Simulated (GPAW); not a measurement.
# Ti3Sn (P6_3/mmc) in GPAW: notebook

The runs below take Ti3Sn through band structure, with PBEsol, LDA.

Everything below comes from runs of GPAW 26.7.0. Logs are shortened: lines on timing, memory, paths and dates and some standing lists are left out, and cuts for length are marked. The log counts tension as positive stress, the text compression.

**1. The structure**

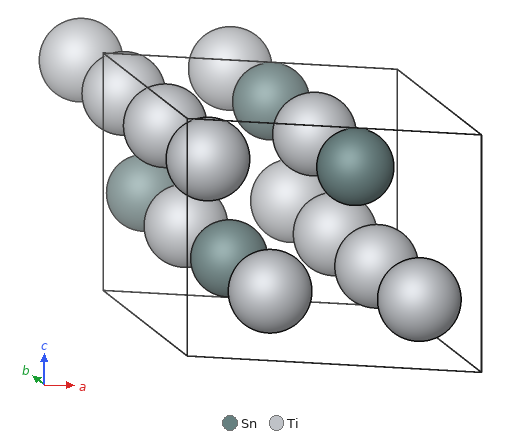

The structure, seen slightly off an axis (tin teal, titanium light grey).

The cell is a database's computed one.

**2. Band structure, PBEsol**

run.py

```python
from ase import Atoms
from ase.dft.bandgap import bandgap
from ase.io import write
from ase.units import GPa
from gpaw import GPAW, PW, setup_paths

setup_paths.insert(0, '.')

atoms = Atoms(['Sn', 'Sn', 'Ti', 'Ti', 'Ti', 'Ti', 'Ti', 'Ti'],
              cell=[[5.912182085, 0.0, 0.0],
                    [-2.9560910425, 5.1200998774, 0.0],
                    [0.0, 0.0, 4.756222]],
              scaled_positions=[[0.3333333333, 0.6666666667, 0.25],
                                [0.6666666667, 0.3333333333, 0.75],
                                [0.835748995, 0.164251005, 0.25],
                                [0.32850201, 0.164251005, 0.25],
                                [0.835748995, 0.67149799, 0.25],
                                [0.164251005, 0.835748995, 0.75],
                                [0.67149799, 0.835748995, 0.75],
                                [0.164251005, 0.32850201, 0.75]],
              pbc=True)

calc = GPAW(mode=PW(600),
            xc='PBEsol',
            kpts={'size': (4, 4, 4), 'gamma': True},
            occupations={'name': 'fermi-dirac', 'width': 0.05},
            nbands=84,
            convergence={'density': 1e-05, 'energy': 1e-05},
            maxiter=150,
            txt='gpaw.txt')
atoms.calc = calc
energy = atoms.get_potential_energy()
forces = atoms.get_forces()
stress = atoms.get_stress()
calc.write('gs.gpw')
write('result.traj', atoms)
print(f'Energy: {energy:.6f} eV')
print('Forces (eV/A):')
print(forces.round(4))
print('Stress (GPa):', (stress / GPa).round(3))
print('Fermi level:', round(calc.get_fermi_level(), 4), 'eV')
print(f'Gap: {bandgap(calc)[0]:.4f} eV, direct: {bandgap(calc, direct=True)[0]:.4f} eV')

path = atoms.cell.bandpath('GMKGALHA,LM,KH', npoints=80, eps=1e-4)
bs_calc = calc.fixed_density(kpts=path, symmetry='off', nbands=118,
                             convergence={'bands': 'CBM+6.0', 'eigenstates': 1e-6}, txt='bands.txt')
bs = bs_calc.band_structure()
bs.write('bs.json')
print(f'Gap on the path: {bandgap(bs_calc)[0]:.4f} eV')
```

Potentials or basis: PAW data sets generated in the run's folder for this functional, pw.

The run is started by

```bash
gpaw-setup -f PBEsol Sn Ti
OMP_NUM_THREADS=1 python run.py
```

gpaw.txt:

```text
__  _  _
 | _ |_)|_||  |
 |__||  | ||/\| - 26.7.0

Input parameters:
  mode=PW(ecut=600.0),
  convergence={'density': 1e-05, 'energy': 1e-05},
  kpts=MonkhorstPack(size=(4, 4, 4), gamma=True),
  maxiter=150,
  nbands=84,
  occupations=Occupations(name='fermi-dirac', width=0.05),
  xc=XC(name='PBEsol')

Diagonalizing LCAO Hamiltonian
Converting LCAO to pw mode

         Ti      Ti

           Ti     Sn
             Sn     Ti

              Ti      Ti

Atoms  # Å, Bohr magnetons
|   | symbol |         x |        y |        z |    initial magnetic moments |
|---|--------|-----------|----------|----------|-----------------------------|
| 0 |     Sn | -0.000000 | 3.413400 | 1.189056 | ( 0.0000,  0.0000,  0.0000) |
| 1 |     Sn |  2.956091 | 1.706700 | 3.567166 | ( 0.0000,  0.0000,  0.0000) |
| 2 |     Ti |  4.455559 | 0.840982 | 1.189056 | ( 0.0000,  0.0000,  0.0000) |
| 3 |     Ti |  1.456623 | 0.840982 | 1.189056 | ( 0.0000,  0.0000,  0.0000) |
| 4 |     Ti |  2.956091 | 3.438137 | 1.189056 | ( 0.0000,  0.0000,  0.0000) |
| 5 |     Ti | -1.499468 | 4.279118 | 3.567166 | ( 0.0000,  0.0000,  0.0000) |
| 6 |     Ti |  1.499468 | 4.279118 | 3.567166 | ( 0.0000,  0.0000,  0.0000) |
| 7 |     Ti |  0.000000 | 1.681963 | 3.567166 | ( 0.0000,  0.0000,  0.0000) |

Unit cell  # Å
| periodic |         x |        y |        z |  lengths |     angles |
|----------|-----------|----------|----------|----------|------------|
|      yes |  5.912182 | 0.000000 | 0.000000 | 5.912182 |  90.000000 |
|      yes | -2.956091 | 5.120100 | 0.000000 | 5.912182 |  90.000000 |
|      yes |  0.000000 | 0.000000 | 4.756222 | 4.756222 | 120.000000 |

Number of symmetries: 12
Symmetry operations  # r_c * U_cc + t_c -> r_c
|    | kind |            matrix            |
|----|------|------------------------------|
|  0 |  σ   |  1, 1, 0,  0,-1, 0,  0, 0, 1 |
|  1 |  S6  |  1, 1, 0, -1, 0, 0,  0, 0,-1 |
|  2 |  E   |  1, 0, 0,  0, 1, 0,  0, 0, 1 |
|  3 |  C2  |  1, 0, 0, -1,-1, 0,  0, 0,-1 |
|  4 |  C2  |  0, 1, 0,  1, 0, 0,  0, 0,-1 |
|  5 |  C3  |  0, 1, 0, -1,-1, 0,  0, 0, 1 |
|  6 |  S6  |  0,-1, 0,  1, 1, 0,  0, 0,-1 |
|  7 |  σ   |  0,-1, 0, -1, 0, 0,  0, 0, 1 |
|  8 |  σ   | -1, 0, 0,  1, 1, 0,  0, 0, 1 |
|  9 |  i   | -1, 0, 0,  0,-1, 0,  0, 0,-1 |
| 10 |  C3  | -1,-1, 0,  1, 0, 0,  0, 0, 1 |
| 11 |  C2  | -1,-1, 0,  0, 1, 0,  0, 0,-1 |

BZ-sampling:
  Number of BZ points: 64
  Number of IBZ points: 13

  Monkhorst-Pack size: [4, 4, 4]
  Monkhorst-Pack shift: [0.125, 0.125, 0.125]

K-points  # in reciprocal-cell coordinates
|     |                                coordinates |     weight |
|-----|--------------------------------------------|------------|
|   0 | (  0.00000000,   0.00000000,   0.00000000) | 0.01562500 |
|   1 | (  0.00000000,   0.00000000,   0.25000000) | 0.03125000 |
|   2 | (  0.00000000,   0.00000000,   0.50000000) | 0.01562500 |
|   3 | (  0.25000000,   0.00000000,  -0.25000000) | 0.09375000 |
|   4 | (  0.25000000,   0.00000000,   0.00000000) | 0.09375000 |
|   5 | (  0.25000000,   0.00000000,   0.25000000) | 0.09375000 |
|   6 | (  0.25000000,   0.00000000,   0.50000000) | 0.09375000 |
|   7 | (  0.50000000,   0.25000000,   0.00000000) | 0.09375000 |
|   8 | (  0.50000000,   0.25000000,   0.25000000) | 0.18750000 |
|   9 | (  0.50000000,   0.25000000,   0.50000000) | 0.09375000 |
| ... |                                            |            |
|  12 | (  0.50000000,   0.50000000,   0.50000000) | 0.04687500 |

Plane wave coefficients: 4828
Cutoff: 600.0 eV

Spin-components: 1 (collinear spins)
Bands:           84
Projectors:      48
Spin-degeneracy: 2
Datatype:        complex128

Parallelization:
  kpt:    1
  domain: 1
  band:   1

Density:
  Valence electrons: 100.0
  Components: 1
  Grid points: [35 35 27]
  Charge: 0.0  # |e|

Potential:
  Grid points: [35 35 27]

species:
  Sn:
    name:    Tin
    Z:       50.0
    valence: 14
    core:    36
    charge:  0.0  # [|e|]
    compensation charges:
      type: gauss
      rc: 0.38  # [Å]
      lmax: 2
    cutoffs:
      filter: 2.23  # [Å]
      core: 2.35  # [Å]
    projectors
    | kind |    occ | energy [eV] | rcut [Å] |
    |------|--------|-------------|----------|
    |   5s |  2.000 |     -10.584 |    1.201 |
    |   5p |  2.000 |      -3.711 |    1.270 |
    |   4d | 10.000 |     -25.798 |    1.185 |
    |    s |        |      16.628 |    1.201 |
    |    p |        |      23.501 |    1.270 |
    |    d |        |       1.413 |    1.185 |

    Using partial waves for Sn as LCAO basis

  Ti:
    name:    Titanium
    Z:       22.0
    valence: 12
    core:    10
    charge:  0.0  # [|e|]
    compensation charges:
      type: gauss
      rc: 0.38  # [Å]
      lmax: 2
    cutoffs:
      filter: 2.23  # [Å]
      core: 1.02  # [Å]
    projectors
    | kind |    occ | energy [eV] | rcut [Å] |
    |------|--------|-------------|----------|
    |   3s |  2.000 |     -62.441 |    1.270 |
    |   4s |  2.000 |      -4.477 |    1.270 |
    |   3p |  6.000 |     -38.776 |    1.058 |
    |   4p |  0.000 |      -1.449 |    1.058 |
    |   3d |  2.000 |      -4.275 |    1.058 |
    |    d |        |      22.937 |    1.058 |

    Using partial waves for Ti as LCAO basis

Reference energy: -475058.292578  # eV

eigensolver:
  PPCG
  Converge bands: occupied
  niter=2

density mixing:
  MSR1-Mixer
  Pratt-step length: 0.05
  Maximum mixing coefficient: 0.75
  Old densities: 10
  SVD Regularization: 0.005
  Good broyden scale: 1.0
  Trust region scale: 1.0
  Backstep threshold: 4.0
  History deletion threshold: 6.0
  Fourier metric: weight=20.0, sigma=0.015

occupation numbers:
  Fermi-Dirac:
    width: 0.0500  # eV

poisson solver:
  ecut: 4800.0  # eV

xc functional:
  name: PBEsol with 2 nearest neighbor stencil

convergence criteria:
- Maximum integral of absolute [dens]ity change: 1e-05 electrons / valence electron
- Maximum [total energy] change in last 3 cyles: 1e-05 eV / valence electron
- Maximum integral of absolute [eigenst]ate change: 4e-08 eV^2 / valence electron
maximum number of iterations: 150

SCF iterations
|iter     | |      energy | eigst |  dens |
|---------|-|-------------|-------|-------|
|iter:   1| |  -56.051083 | +0.27 |       |
|iter:   2| |  -55.839976 | -1.87 | -1.35 |
|iter:   3| |  -56.673325 | -0.56 | -1.38 |
|iter:   4| |  -54.846493 | -0.82 | -1.36 |
|iter:   5| |  -54.734198 | -2.12 | -1.86 |
|iter:   6| |  -54.742080 | -2.98 | -2.26 |
|iter:   7| |  -54.743130 | -3.70 | -2.75 |
|iter:   8| |  -54.743204 | -4.78 | -3.68 |
|iter:   9| |  -54.743225c| -5.45 | -4.09 |
|iter:  10| |  -54.743222c| -6.51 | -4.69 |
|iter:  11| |  -54.743223c| -7.33 | -5.24c|
|iter:  12| |  -54.743223c| -7.80c| -5.77c|

Converged in 12 steps
Energy contributions relative to reference atoms: (reference = -475058.292578)

Energy contributions:
  Kinetic:          33.392130
  Coulomb:         -29.881709
  Zero:             -0.058717
  External:          0.000000
  Xc:              -58.162346
  Entropy:          -0.065160
  Spinorbit:         0.000000
  ----------------------------
  Free energy:     -54.775803
  Extrapolated:    -54.743223

dipole moment: (0.000004, 0.000007, 0.000006)  # |e|*Ang

Fermi level: 9.045
Eigenvalues  # (at kpt = [0.000, 0.000, 0.000])
| band index |      eig [eV] | occ [0-2] |
|------------|---------------|-----------|
|          0 |       -47.554 |     2.000 |
|        ... |               |           |
|         42 |         7.129 |     2.000 |
|         43 |         7.750 |     2.000 |
|         44 |         7.750 |     2.000 |
|         45 |         7.809 |     2.000 |
|         46 |         8.081 |     2.000 |
|         47 |         8.081 |     2.000 |
[... 8 lines left out ...]
|         56 |        10.708 |     0.000 |
|         57 |        10.920 |     0.000 |
|        ... |               |           |
|         83 |        19.210 |     0.000 |

No gap
No difference between direct/indirect transitions

Forces  # eV/Ang
|        x |        y |        z |
|----------|----------|----------|
|  0.00000 |  0.00000 | -0.00010 |  # Sn   0
|  0.00000 | -0.00000 |  0.00010 |  # Sn   1
| -0.01730 |  0.00999 | -0.00006 |  # Ti   2
|  0.01730 |  0.00999 | -0.00006 |  # Ti   3
|  0.00000 | -0.01998 | -0.00006 |  # Ti   4
|  0.01730 | -0.00999 |  0.00006 |  # Ti   5
| -0.01730 | -0.00999 |  0.00006 |  # Ti   6
| -0.00000 |  0.01998 |  0.00006 |  # Ti   7

Stress tensor  # eV/Ang^3
|         x |         y |         z |
|-----------|-----------|-----------|
|  0.028779 |  0.000000 |  0.000000 |
| -0.000000 |  0.028779 | -0.000000 |
|  0.000000 | -0.000000 |  0.031251 |

# Writing to gs.gpw (mode='')
```

Run time: 12 min. Hardware: 1 thread of Arm Neoverse V2, shared host; peak memory 1.2 GiB.

What came out:

* Free energy: -54.7758 eV
* Pressure: -4.7 GPa
* Largest force: 0.020 eV/Å
* Band gap along the path: none (metal or under the smearing width)

Forces in eV/Å, atoms in the order of the input:
```
Sn   0.000  0.000  0.000
Sn   0.000  0.000  0.000
Ti  -0.017  0.010  0.000
Ti   0.017  0.010  0.000
Ti   0.000 -0.020  0.000
Ti   0.017 -0.010  0.000
Ti  -0.017 -0.010  0.000
Ti   0.000  0.020  0.000
```

Levels at the corners of the path, in eV from the Fermi level:
```csv
point,band 48,band 49,band 50,band 51,band 52,band 53
Γ,-0.96,-0.94,-0.50,0.38,0.44,0.44
M,-0.61,-0.54,0.30,0.33,0.33,0.42
K,-0.22,-0.22,0.05,0.31,0.31,0.55
Γ,-0.96,-0.94,-0.50,0.38,0.44,0.44
A,-1.03,-0.41,-0.41,-0.14,-0.14,-0.14
L,-0.55,-0.27,-0.27,0.05,0.05,0.37
H,-0.56,-0.31,-0.31,0.33,0.33,0.52
A,-1.03,-0.41,-0.41,-0.14,-0.14,-0.14
L,-0.55,-0.27,-0.27,0.05,0.05,0.37
M,-0.61,-0.54,0.30,0.33,0.33,0.42
K,-0.22,-0.22,0.05,0.31,0.31,0.55
H,-0.56,-0.31,-0.31,0.33,0.33,0.52
```

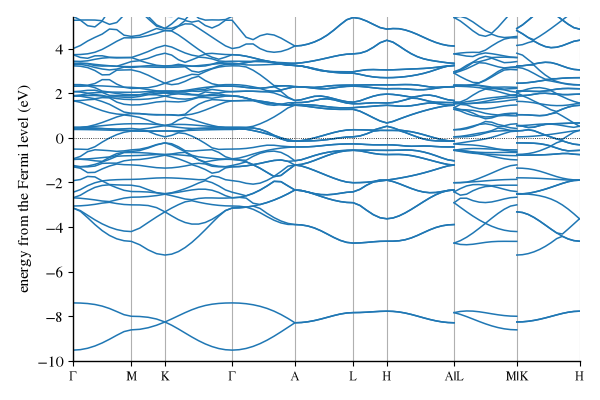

Bands along the path. Deeper bands lie below the picture.

Caveat: spin-orbit coupling is left out, which moves the levels of the heavy elements.

**3. Band structure, LDA**

Edit run.py of step 2 so:

```diff
@@ -4,5 +4,3 @@
 from ase.units import GPa
-from gpaw import GPAW, PW, setup_paths
-
-setup_paths.insert(0, '.')
+from gpaw import GPAW, PW
 
@@ -23,3 +21,3 @@
 calc = GPAW(mode=PW(600),
-            xc='PBEsol',
+            xc='LDA',
             kpts={'size': (4, 4, 4), 'gamma': True},
```

Potentials or basis: the program's PAW data sets (release 1.2.1) made for this functional, pw.

The run is started by

```bash
OMP_NUM_THREADS=1 python run.py
```

It took 12 min on 1 thread of Arm Neoverse V2, shared host; peak memory 1.2 GiB.

The run converged. Its results:

```yaml
Free_energy: -56.9553 eV
Pressure: -8.6 GPa
Largest_force: 0.019 eV/Å
Band_gap_along_the_path: none (metal or under the smearing width)
```

Forces in eV/Å, atoms in the order of the input:
```
Sn   0.000  0.000  0.000
Sn   0.000  0.000  0.000
Ti   0.016 -0.009  0.000
Ti  -0.016 -0.009  0.000
Ti   0.000  0.019  0.000
Ti  -0.016  0.009  0.000
Ti   0.016  0.009  0.000
Ti   0.000 -0.019  0.000
```

Stress tensor (GPa, compression positive):
```
-8.45  0.00  0.00
 0.00 -8.45  0.00
 0.00  0.00 -8.83
```

Levels at the corners of the path, in eV from the Fermi level:
| point | band 48 | band 49 | band 50 | band 51 | band 52 | band 53 |
| --- | --- | --- | --- | --- | --- | --- |
| Γ | -0.95 | -0.88 | -0.47 | 0.35 | 0.43 | 0.43 |
| M | -0.60 | -0.51 | 0.28 | 0.31 | 0.32 | 0.43 |
| K | -0.22 | -0.22 | 0.05 | 0.29 | 0.29 | 0.53 |
| Γ | -0.95 | -0.88 | -0.47 | 0.35 | 0.43 | 0.43 |
| A | -0.98 | -0.41 | -0.41 | -0.15 | -0.15 | -0.15 |
| L | -0.55 | -0.27 | -0.27 | 0.06 | 0.06 | 0.36 |
| H | -0.56 | -0.31 | -0.31 | 0.33 | 0.33 | 0.53 |
| A | -0.98 | -0.41 | -0.41 | -0.15 | -0.15 | -0.15 |
| L | -0.55 | -0.27 | -0.27 | 0.06 | 0.06 | 0.36 |
| M | -0.60 | -0.51 | 0.28 | 0.31 | 0.32 | 0.43 |
| K | -0.22 | -0.22 | 0.05 | 0.29 | 0.29 | 0.53 |
| H | -0.56 | -0.31 | -0.31 | 0.33 | 0.33 | 0.53 |

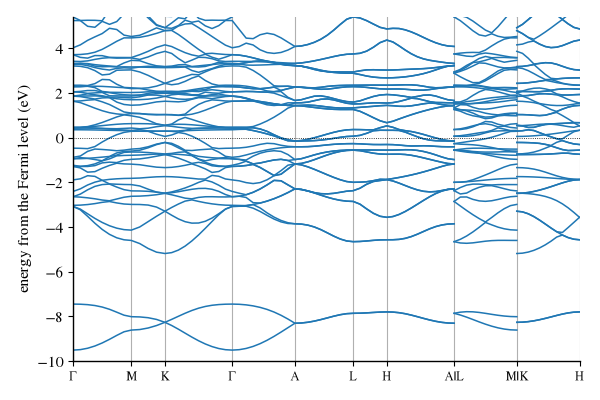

Bands along the path. Deeper bands lie below the picture.

Caveat: spin-orbit coupling is left out, which moves the levels of the heavy elements.
